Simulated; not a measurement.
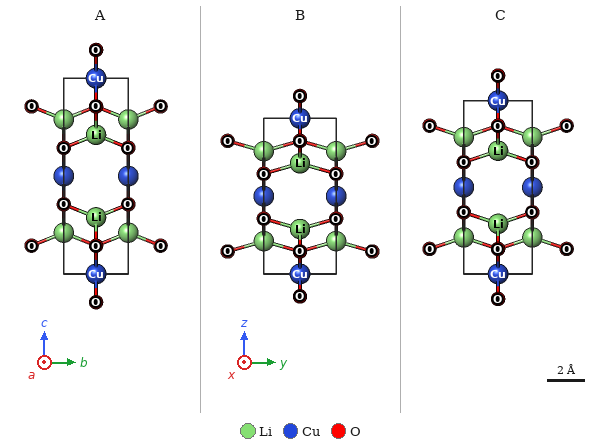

A scan of crystalline Li$_{2}$CuO$_{2}$ (Immm): the ratio of the cell's length along z to its lengths across, counted as 1 for the reference, is changed at fixed volume (a c/a path), with the atoms kept at their fractional coordinates. x, y and z are the Cartesian axes of the input. The picture is a ball-and-stick view of the conventional cell (2 times the calculation's cell), repeated 1 × 1 × 1 with one cell outlined, seen along the a axis. Lengths and directions refer to the drawn axes.

Theory: DFT PBE+U, scalar-relativistic, plane waves, PAW. Settings: plane-wave cutoff 420 eV; k-point mesh 14 × 14 × 14; occupations gaussian; smearing width 0.05 eV; U Cu 4.0 eV; collinear spin. Energies (free energies at the smearing named) are counted from the relaxed crystal.

Question: Rank the frames from lowest to highest energy.

Answer: Lowest first: C (the relative ratio 1.00, 0.0 meV/atom), B (the relative ratio 0.85, 75.7 meV/atom), A (the relative ratio 1.20, 94.1 meV/atom). Over the whole scan: of the computed points the lowest is at the relative ratio 1.00, 0.0 meV/atom. The end points stand at 75.7 meV/atom (0.85) and 94.1 meV/atom (1.20). The distortion keeps the space group Immm. At the relative ratio 1.20 the cell of the drawing goes a 2.904 → 2.733 Å, b 3.706 → 3.488 Å, c 9.372 → 10.583 Å.

Cost: 5 of the runs behind this (PBE+U single point; inputs of 5 atoms) took 2 to 3 min of wall time each (median 2.6 min), on one thread (processor not recorded). The program was a development build.
